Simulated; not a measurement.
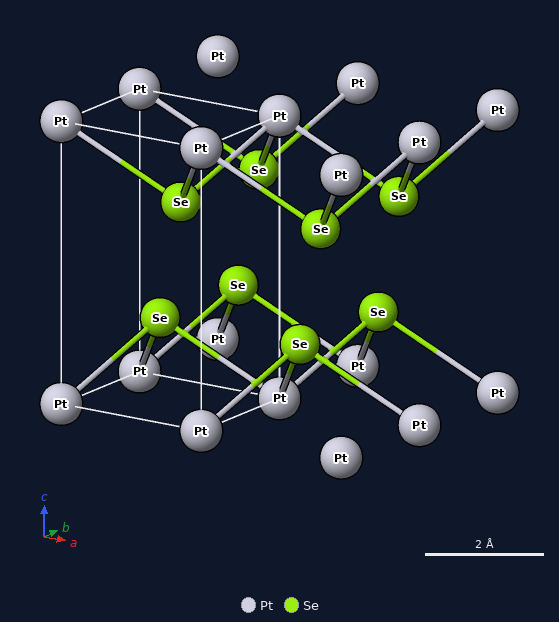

Figure 1. The input geometry (ball-and-stick view of the cell of the calculation, repeated 2 × 2 × 1, seen slightly off an axis).

PtSe$_{2}$: geometry relaxation

The run: geometry relaxation of PtSe$_{2}$ (3 atoms in the cell). Method and program: DFT PBEsol, scalar-relativistic, plane waves, PAW, no spin polarisation.

The structure derives from a Materials Project entry.

### Log
```
Engine: dft, x86_64-unknown-linux-gnu
Pseudopotentials: kind: paw
Pseudopotential: Pt, paw, valence charge 18, recommended cutoff 420 eV (normal), Pt.paw
Pseudopotential: Se, paw, valence charge 16, recommended cutoff 420 eV (normal), Se.paw
Functional definition: PBEsol
  exchange = pbesol_x
  correlation = pbesol_c
Crystal: 3 atoms, lattice volume = 59.588 Å³
Basis set: ecut = 420 eV, 1169 PW (Γ), exchange–correlation on 54×54×72 points (8 copies of the dense FFT grid, shifted against one another)
Bands: 30, of which v1, the nominal top of the filled ones, is band 25 counted from 1 (24 counted from 0)
Symmetry: 12 space group operations
Space group: P-3m1 (ITA 164), of the structure as read, at distance tolerance 3.9e-5 Å
k-points: 162 of 1440
Non-local potential: Pt, projectors of the file, l = 0: 3, l = 1: 2, l = 2: 2, l = 3: 1
Non-local potential: Se, projectors of the file, l = 0: 2, l = 1: 2, l = 2: 3, l = 3: 1
PAW form: soft (Blöchl's): semilocal exchange-correlation on the pseudo side does not see the compensation charge
PAW frozen core: Pt, regenerated for the run's functional, and the local potential with it (the file was generated under x = pbe(κ = 0.804, μ = 0.2195149727645171), c = pbe(β = 0.06672455060314922))
PAW frozen core: Se, regenerated for the run's functional, and the local potential with it (the file was generated under x = pbe(κ = 0.804, μ = 0.2195149727645171), c = pbe(β = 0.06672455060314922))
PAW one-centre angular grid: Pt, 590 points (default); XC on 64 Gauss nodes
PAW one-centre angular grid: Se, 590 points (default); XC on 64 Gauss nodes
Initial density: superposition of atomic densities (neutral atoms: chi_scale 0, normalization atom), corrected by the library's trained network
Initial wavefunctions: pseudopotential atomic-orbital guess
Functional: x = pbesol(κ = 0.804, μ = 0.12345679012345678), c = pbesol(β = 0.046)
SCF iter   1: F=—  HF=-23233.471113 eV  |F-HF|=—  |Δ(HF+E_count)|=         —  Δρ=3.65e-3  dr2=8.25e-3  ethr=1.77e-3  ⟨swp⟩=5.4  Hψ=18606  notcnv=0
preconditioner: auto → LDOS  [metal: Δε(μ)=0.037 eV  Ē_g=10.073 eV  σ=0.100 eV  W_gap=0.20  n_scr=22 (ndim 8)  ℏωp=22.6 eV  f_vac=0.026  D(μ)=0.86/eV (n_scr^D=2)  β→1.0]
SCF iter   2: F=—  HF=-23233.472201 eV  |F-HF|=—  |Δ(HF+E_count)|=   1.09e-3  Δρ=2.25e-3  dr2=3.33e-3  ethr=1.65e-5  ⟨swp⟩=2.0  Hψ=10539  notcnv=0  defer=103
SCF iter   3: F=—  HF=-23233.470579 eV  |F-HF|=—  |Δ(HF+E_count)|=   1.62e-3  Δρ=3.38e-4  dr2=8.84e-5  ethr=6.65e-6  ⟨swp⟩=2.0  Hψ=8635  notcnv=0  defer=103
SCF iter   4: F=—  HF=-23233.470561 eV  |F-HF|=—  |Δ(HF+E_count)|=   1.82e-5  Δρ=9.73e-5  dr2=7.62e-6  ethr=1.77e-7  ⟨swp⟩=2.0  Hψ=7407  notcnv=0  defer=103
SCF iter   5: F=—  HF=-23233.470562 eV  |F-HF|=—  |Δ(HF+E_count)|=   6.30e-7  Δρ=1.97e-5  dr2=1.71e-7  ethr=1.52e-8  ⟨swp⟩=2.0  Hψ=6294  notcnv=0  defer=103
SCF iter   6: F=-23233.470562 eV  HF=-23233.470562 eV  |F-HF|=3.81e-9  |Δ(HF+E_count)|=   1.20e-7  Δρ=5.67e-6  dr2=1.91e-8  ethr=2.00e-10  ⟨swp⟩=10.2  Hψ=33586  notcnv=0
SCF 1 converged in 6 iterations: F = -23233.470562 eV  dr2 = 1.91e-8
  greatest PAW one-centre occupation: 1.000 electrons in one spin orbital (limit 2), on the Pt atom at site 0 (counted from 0), in its partial waves of l = 0
relax step   1: F+E_penalty+E_count = -23233.47056206 eV  Δ(F+E_penalty+E_count) = +0.000e0 eV  max|allowed force component| = 1.039e-3 eV/Å  Δτ_max = 0.0000 Å  P = -0.005 GPa  Ω = 59.588 Å³  (6 SCF iters, dr2 threshold 1.00e-7 eV, accepted)
Initial density: handed on by an earlier stage of this run
Initial wavefunctions: pseudopotential atomic-orbital guess (no wavefunctions were taken with the density)
iter 1 solved again at ethr=9.31e-8 eV; its pass at ethr=3.10e-3 eV (dr2=4.65e-5 eV) is discarded
SCF iter   1: F=—  HF=-23233.470565 eV  |F-HF|=—  |Δ(HF+E_count)|=         —  Δρ=5.55e-6  dr2=1.83e-8  ethr=9.31e-8  ⟨swp⟩=3.0  Hψ=30155  notcnv=0
preconditioner: auto → LDOS  [metal: Δε(μ)=0.031 eV  Ē_g=10.079 eV  σ=0.100 eV  W_gap=0.17  n_scr=22 (ndim 8)  ℏωp=22.6 eV  f_vac=0.020  D(μ)=0.88/eV (n_scr^D=2)  β→1.0]
SCF iter   2: F=—  HF=-23233.470562 eV  |F-HF|=—  |Δ(HF+E_count)|=   2.46e-6  Δρ=3.03e-6  dr2=7.35e-9  ethr=3.66e-11  ⟨swp⟩=2.5  Hψ=9035  notcnv=0
SCF iter   3: F=—  HF=-23233.470562 eV  |F-HF|=—  |Δ(HF+E_count)|=   2.41e-9  Δρ=8.17e-7  dr2=6.79e-10  ethr=1.47e-11  ⟨swp⟩=2.0  Hψ=8337  notcnv=0
SCF iter   4: F=—  HF=-23233.470562 eV  |F-HF|=—  |Δ(HF+E_count)|=  4.73e-11  Δρ=2.13e-7  dr2=3.94e-11  ethr=1.36e-12  ⟨swp⟩=2.0  Hψ=6380  notcnv=0
SCF iter   5: F=-23233.470562 eV  HF=-23233.470562 eV  |F-HF|=3.64e-12  |Δ(HF+E_count)|=  3.64e-12  Δρ=3.57e-8  dr2=4.59e-13  ethr=1.00e-12  ⟨swp⟩=5.0  Hψ=20698  notcnv=0
SCF 2 converged in 5 iterations: F = -23233.470562 eV  dr2 = 4.59e-13
relax step   2: F+E_penalty+E_count = -23233.47056207 eV  Δ(F+E_penalty+E_count) = -9.222e-9 eV  max|allowed force component| = 1.026e-3 eV/Å  Δτ_max = 0.0000 Å  P = -0.005 GPa  Ω = 59.588 Å³  stress off target by 2.55e-2 GPa  SCF on the basis re-selected at this cell (its energy is not comparable with the rows above)  (5 SCF iters)
```

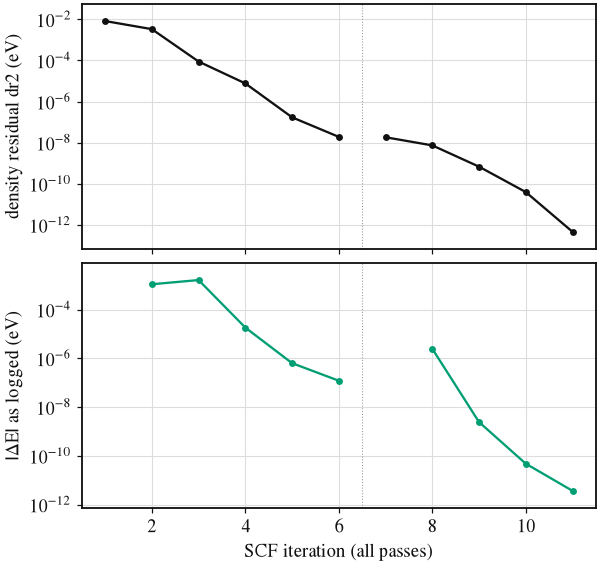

Figure 2. Convergence of the self-consistent field: density residual dr2 and size of the energy change against the SCF iteration. The dotted lines part the SCF passes of the relaxation: geometry steps, rejected trials and re-solves on a re-selected basis. The passes take 6 and 5 iterations.

```
basis re-selected at this cell: Δ(F+E_penalty+E_count) = -9.222e-9 eV, ΔP = -0.000 GPa vs the last step (what re-selecting the basis moved, of the pressure what is left beyond the Pulay correction that the steps carried, after the strain that the cell walked since its last selection, with what the two solves' SCF thresholds leave and, on support functions, any second-order correction that the steps lacked; it is no measure of the basis error at this ecutwfc). This SCF's stress stands 2.55e-2 GPa from its target on what of the cell is left free (relax.cell.stress_tol is 5.00e-2 GPa) and its largest allowed force component is 1.03e-3 eV/Å (relax.f_tol is 5.00e-3 eV/Å): within both
SCF converged after 5 iterations
Free energy (F): -23233.470562 eV
Harris-Foulkes:  -23233.470562 eV  (|F-HF|=3.64e-12)
Internal energy: -23233.466165 eV  (E = F + TS)
E sigma→0 (E₀):  -23233.468364 eV
Entropy (-TS):   -0.004397 eV (-1.466 meV/atom)
Fermi energy:    13.475272 eV
--- Per-component energies (eV) ---
  E_band       = -947.995943
  E_kinetic    = 874.610053
  E_local      = -6551.470934  (includes V_loc(G=0)·N_el)
  E_nonlocal   = -980.516639
  E_hartree    = 3033.719536
  E_xc         = -467.324179
  E_vxc        = -499.086521  (∫ρ·V_xc dr)
  E_paw        = -13053.770124  (= ΣΔE_a)
  E_vpaw       = 141.030029  (= ΣTr[D̂ρ^β])
  E_aug_tail   = -0.001030  (compensation charges beyond the density's cutoff)
  E_ewald      = -6091.016730
  E_core_change = 2.303882  (= ΣΔE_core)
  E_smearing   = -0.004397  (= −TS)
  E_closure    = -0.000000  (closes the sum)
  Σ components = -23233.470562   (vs F -23233.470562, Δ=0.00e0)
--- Forces (eV/Å), atoms counted from 1 ---
  atom   1  Pt     0.00000000     0.00000000     0.00000000
  atom   2  Se     0.00000000     0.00000000    -0.00102637
  atom   3  Se    -0.00000000    -0.00000000     0.00102637
  max |Σ_I F_I| component: 4.21e-30 eV/Å
--- Stress (GPa, compression-positive) ---
        0.004689      -0.000000      -0.000000
       -0.000000       0.004689      -0.000000
       -0.000000      -0.000000      -0.025459
  P = ⅓ Tr σ = -0.0054 GPa (-0.054 kbar)
--- Band table (eV; the first three rows and the last of 162) ---
  k-point 0: bands = ["-85.9629", "-40.1748", "-40.1748", "-40.0779", "-35.1036", "-35.1036", "-35.1010", "-35.1010", "-35.0940", "-35.0940", "-35.0887", "-35.0887", "-35.0868", "-35.0864", "-2.2468", "0.8204", "6.2869", "7.1251", "7.1251", "9.6073", "9.6073", "10.9876", "12.4444", "12.4444", "14.1977", "14.6676", "14.6676", "16.7461", "17.5270", "20.6911"]
  k-point 1: bands = ["-85.9629", "-40.1748", "-40.1748", "-40.0779", "-35.1035", "-35.1035", "-35.1010", "-35.1010", "-35.0939", "-35.0939", "-35.0888", "-35.0888", "-35.0869", "-35.0864", "-2.2003", "0.6976", "6.4517", "7.1331", "7.1331", "9.6019", "9.6019", "10.9807", "12.3703", "12.3703", "13.8884", "14.7805", "14.7805", "16.8523", "17.8230", "20.6519"]
  k-point 2: bands = ["-85.9629", "-40.1748", "-40.1748", "-40.0779", "-35.1033", "-35.1033", "-35.1011", "-35.1011", "-35.0936", "-35.0936", "-35.0892", "-35.0892", "-35.0870", "-35.0863", "-2.0635", "0.3774", "6.8925", "7.1543", "7.1543", "9.5883", "9.5883", "10.9523", "12.1962", "12.1962", "13.2037", "15.0647", "15.0647", "17.1595", "18.4666", "20.5306"]
  k-point 161: bands = ["-85.9627", "-40.1811", "-40.1811", "-40.0773", "-35.1023", "-35.1023", "-35.1022", "-35.1016", "-35.0920", "-35.0917", "-35.0916", "-35.0916", "-35.0860", "-35.0860", "-0.1489", "-0.1489", "6.9850", "6.9850", "7.3617", "9.0812", "9.1058", "9.1058", "9.9594", "10.9821", "10.9821", "15.7395", "15.7395", "20.0464", "20.9831", "20.9890"]
--- Relaxed structure (1 steps of the walk, 1 accepted, 1 SCFs on fresh bases) ---
  F+E_penalty+E_count = -23233.47056207 eV   max|allowed force component| = 1.026e-3 eV/Å   (the final SCF, on the basis selected at the relaxed cell)
  cell:  # Å, volume = 59.5880 Å³
    - [3.7593610435681426, 0.0, 0.0]
    - [-1.8796805217840713, 3.255702165727589, 0.0]
    - [0.0, 0.0, 4.8685550572]
  atoms:
    - { symbol: Pt, position: [0.0, 0.0, 0.0] }
    - { symbol: Se, position: [0.6666666666666666, 0.33333333333333326, 0.7393682792000001] }
    - { symbol: Se, position: [0.33333333333333326, 0.6666666666666665, 0.2606317208000001] }
```

### Trajectory as extended XYZ (Å, eV, eV/Å), 2 frames, from step=1 to step=2
```
3
Lattice="3.7594 0.0000 0.0000 -1.8797 3.2557 0.0000 0.0000 0.0000 4.8686" Properties=species:S:1:pos:R:3:forces:R:3 step=1 energy=-23233.47056 pressure_GPa=-0.01
Pt    0.0000    0.0000    0.0000    0.0000   0.0000   0.0000
Se    1.8797    1.0852    3.5997    0.0000   0.0000  -0.0010
Se    0.0000    2.1705    1.2689    0.0000   0.0000   0.0010
3
Lattice="3.7594 0.0000 0.0000 -1.8797 3.2557 0.0000 0.0000 0.0000 4.8686" Properties=species:S:1:pos:R:3:forces:R:3 step=2 energy=-23233.47056 pressure_GPa=-0.01
Pt    0.0000    0.0000    0.0000    0.0000   0.0000   0.0000
Se    1.8797    1.0852    3.5997    0.0000   0.0000  -0.0010
Se    0.0000    2.1705    1.2689    0.0000   0.0000   0.0010
```

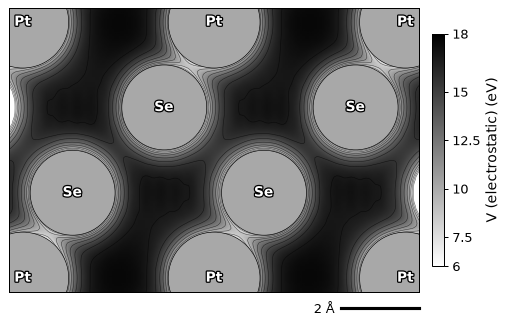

Figure 3. Electrostatic potential (local pseudopotential plus Hartree) felt by an electron on the (110) plane of the conventional cell. Grey discs, where drawn, cover atomic cores. Atoms in the plane: Pt and Se. Outside the cores the potential energy rises away from the atoms and is highest about 2.4 Å from the nearest atoms; outside the discs it spans about 11 eV, and its zero is arbitrary. In a PAW calculation such maps are meaningful between the atoms, not at the nuclei.

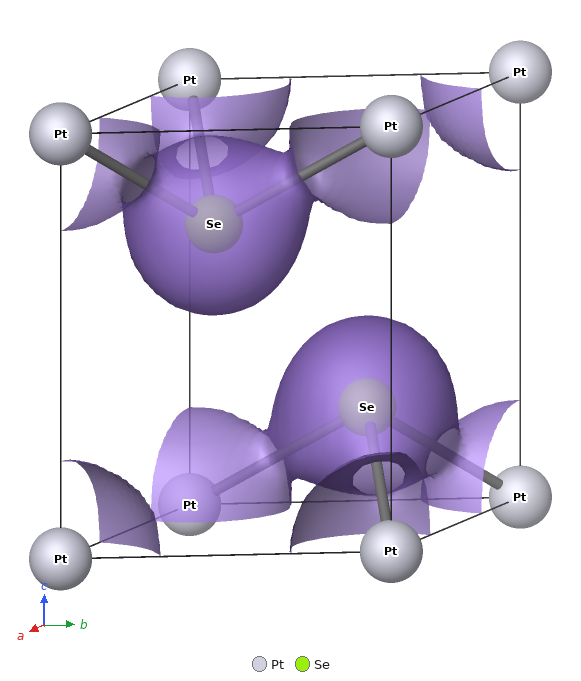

Figure 4. Isosurface of the valence electron density at 0.5 e/Å³ (purple), seen slightly off an axis. Sticks mark near contacts. The outline is the cell set on symmetry axes. At this value the density is joined into sheets; it holds about 85 % of the electrons treated as valence (semicore included). On the grid the lowest density along these lines, outside the cores, is 0.58 e/Å³ (Pt–Se, 2.51 Å).

This output came from the following input.

### The input
```yaml
crystal:
  lattice:
    - [3.7593610436, 0.0, 0.0]
    - [-1.8796805218, 3.2557021657, 0.0]
    - [0.0, 0.0, 4.8685550572]
  atoms:
    - { symbol: Pt, position: [0.0, 0.0, 0.0] }
    - { symbol: Se, position: [0.6666666667, 0.3333333333, 0.7393682792] }
    - { symbol: Se, position: [0.3333333333, 0.6666666667, 0.2606317208] }
basis:
  ecutwfc: 420
kpoints:
  mp_grid: { grid: [12, 12, 10] }
hamiltonian:
  xc: pbesol
scf:
  occupations: { method: gaussian, width: 0.1 }
output:
  forces: true
  stress: true
  eigenvalues: true
  write_density: true
  write_potential: true
  elf: true
  volumetric_format: npy
relax:
  adjacent_minimum: "off"
  f_tol: 0.005
  max_steps: 80
  cell: { stress_tol: 0.05 }
```

Command:
```bash
dft run input.yaml --threads 2 --pin off --max-ram 5120MiB --backend cpu --events-out ev --progress --plain --runs-dir out
```

### Key numbers

```json
{"quantity": "outcome", "value": "converged"}
{"quantity": "space group (tolerance 0.01 Å)", "value": "P-3m1 (164)"}
{"quantity": "electrons treated", "value": "50"}
{"quantity": "free energy", "value": "−23233.4706 eV"}
{"quantity": "Fermi energy", "value": "13.475 eV"}
{"quantity": "gap on the k-point mesh", "value": "none (metallic)"}
{"quantity": "pressure", "value": "−0.01 GPa"}
{"quantity": "final volume", "value": "59.59 Å³"}
{"quantity": "largest force (length of the vector) at the end", "value": "0.001 eV/Å"}
{"quantity": "final cell", "value": "a = 3.759 Å, b = 3.759 Å, c = 4.869 Å, α = 90.00°, β = 90.00°, γ = 120.00°"}
{"quantity": "hardware", "value": "2 threads of AMD EPYC (Zen 5), 64 GiB of memory available, shared host"}
{"quantity": "wall time", "value": "6.4 s (CPU time 12 s)"}
{"quantity": "peak memory", "value": "0.58 GiB"}
```

### Remarks

Spin–orbit coupling is left out, which matters for Pt.
